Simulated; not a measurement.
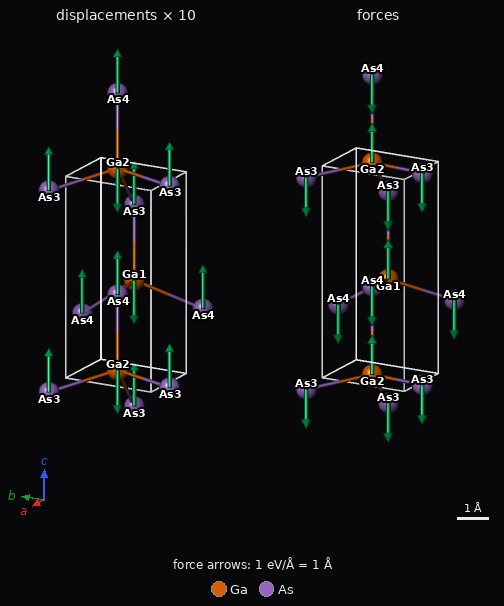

Left: a symmetric starting cell of GaAs (made from another compound by putting Ga in place of In), with green arrows for the displacements applied to it (without the part that the change of the cell carries along). Right: the displaced structure with the computed forces. Besides, the cell is strained by +5.1 % along c and −3.9 % across it (volume −2.9 %). A ball-and-stick model of the cell of the calculation, seen from a free direction.

Computed with DFT PBE, scalar-relativistic, plane waves, PAW. Set-up: plane-wave cutoff 420 eV; k-point mesh 9 × 9 × 4; occupations gaussian; smearing width 0.02 eV; no spin polarisation.

Q: How do the forces relate to the distortion?

A: Atoms are displaced by 0.15 Å relative to the cell: As3 0.15 Å along +c, Ga2 0.15 Å along −c. No relaxation follows. The starting cell wasn't computed here and needn't be at equilibrium, so pressure and forces aren't due to the change alone. Some distances before and after: As–Ga 2.525 → 2.358 to 2.962 Å. The space group stays P6_3mc (No. 186). The pressure is 3.7 GPa (not all of it need come from the change, since the unchanged cell can be under pressure at this level too). The principal stresses (compression positive) are −4.0 GPa along c and 7.6 GPa across it. The largest forces, 1.4 eV/Å, act on Ga1, Ga2, As3 and As4; on As4 it points along −c. The forces point straight back along the displacements (cosine −1.00).

Time and hardware: the PBE single point behind this (4 atoms in its input) took 11 s (wall time) on one thread (processor not recorded). The program was a development build.
